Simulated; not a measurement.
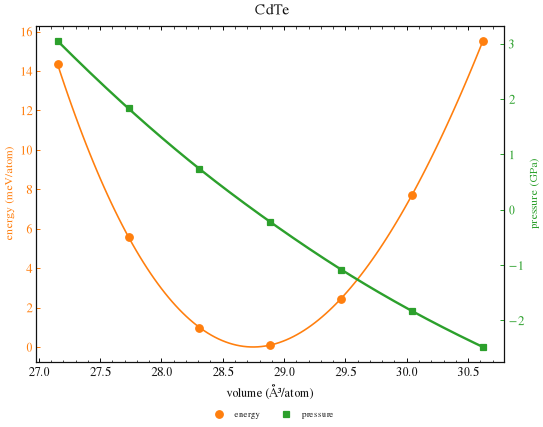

Caption: Energy and pressure against volume for CdTe, space group Cmcm (No. 63).

A third-order Birch–Murnaghan fit gives V0 = 28.75 Å³/atom, B0 = 46.3 GPa and B′ = 5.1. The energy is 14.33 meV/atom at volume 27.15 Å³/atom and 15.52 meV/atom at 30.62 Å³/atom; the lowest computed point is at volume 28.89 Å³/atom (0.09 meV/atom). The pressure falls from 3.05 GPa at volume 27.15 Å³/atom to −2.48 GPa at 30.62 Å³/atom, and changes sign near 28.76 Å³/atom.

Calculation: plane-wave DFT, no spin polarisation; energies at scaled volumes of the given cell, shape and fractions fixed, counted from the fit's minimum, third-order Birch-Murnaghan fit. Level: PBE.

- k mesh: 6×6×5
- occupations: Fermi–Dirac
- smearing width: 0.05 eV
- potentials: built-in PAW
- wave cutoff: 420 eV
- density cutoff: 1680 eV

Cell as given: a = 4.356 Å, b = 4.356 Å, c = 6.091 Å, α = 90.00°, β = 90.00°, γ = 90.55°; 4 atoms.

Caveats: the atomic fractions, and in a volume scan the shape, are frozen while scaling, which makes layered, chain and framework solids too stiff.

Cost: the PBE equation of state behind this (4 atoms in its input) took 64 s on 2 threads of Intel Xeon at 2.5 GHz (Skylake/Cascade Lake). The host was shared, so the time is rough. The program was a development build.
